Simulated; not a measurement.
TiAl₃

```
Ti Al
1.0
     4.19301    0.00000    0.00000
     0.00000    4.19301    0.00000
     0.00000    0.00000    3.79525
Ti Al
1 3
Direct
  0.00000 0.00000 0.00000
  0.50000 0.50000 0.00000
  0.50000 0.00000 0.50000
  0.00000 0.50000 0.50000
```

Space group P4/mmm; a structure from a database of computed crystals, not necessarily the ambient phase; changed on purpose from its base cell (biaxial strain in the a-b plane, c and atoms relaxed: +6.0 %); computed pressure about −7 GPa in this cell; computed without spin polarisation.

These are results of DFT r2SCAN, scalar-relativistic, plane waves, PAW, not measurements.

In a PAW calculation such maps are meaningful between the atoms, not at the nuclei.

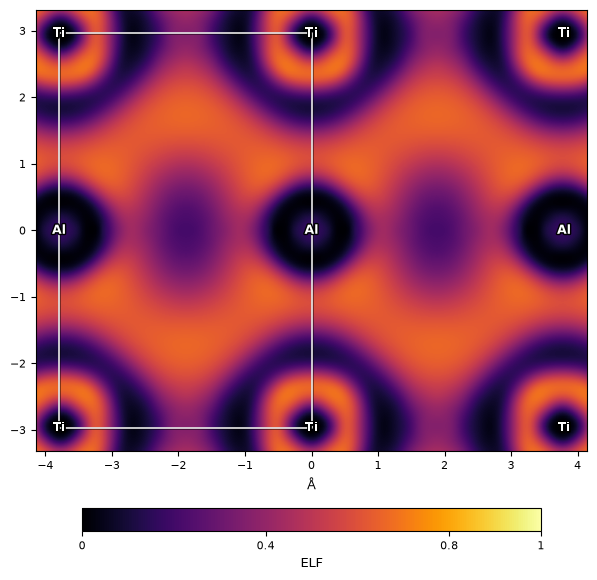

Figure 1. Electron localisation function on the (11̄0) plane of the conventional cell.

> What does the map show?

- Atoms in the plane: Ti and Al.
- Ti–Al (2.96 Å): the ELF is about 0.40 at the midpoint.
- The features right at Ti lie inside the PAW spheres, where the map follows smoothed inner orbitals and isn't to be read closely.

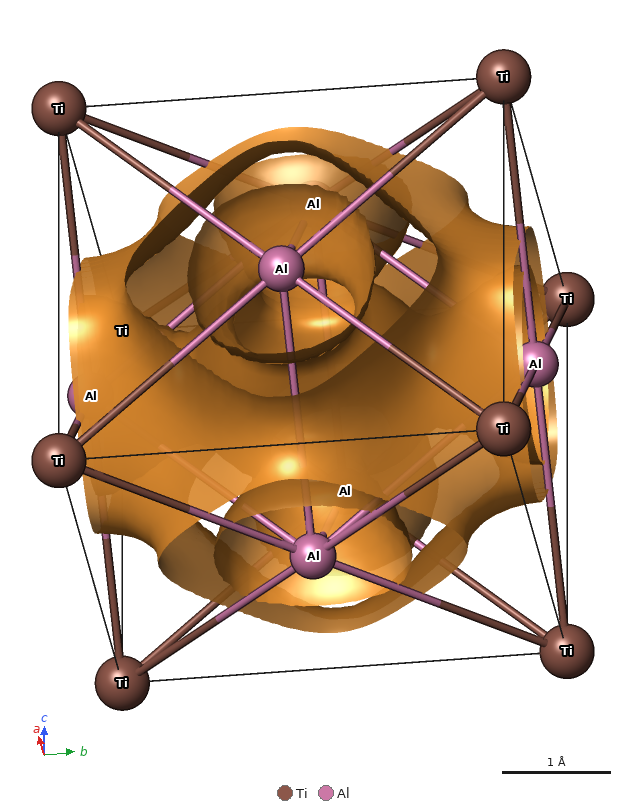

Figure 2. Isosurface of the electron localisation function at 0.55 (orange), seen at an oblique angle. Only the valence region is drawn (cores and ρ < 0.01 e/Å³ removed). Sticks mark near contacts.

> Identify the bonds, lone pairs and shells in this picture.

The surface consists of one network that runs through the whole crystal, counted in one cell of 4 atoms. Regions shared between cells count once. Profiles from the grid: Ti–Al (2.83 Å): the ELF is about 0.40 at the midpoint. Al–Al (2.83 Å): the ELF peaks at about 0.70 between the atoms.

> Does the calculation give a band gap?

It has no gap at the Fermi level at this level of theory.

The r2SCAN cell relaxation behind this (4 atoms in its input) took 41 s of wall time on one thread of AMD EPYC 9R45 (Zen 5), with a peak memory of 0.82 GiB. Launch command: `dft run input.yaml --threads 1 --pin off --max-ram 2560MiB --backend cpu --events-out ev --progress --plain --runs-dir out`. The host was shared, and the program was a development build.
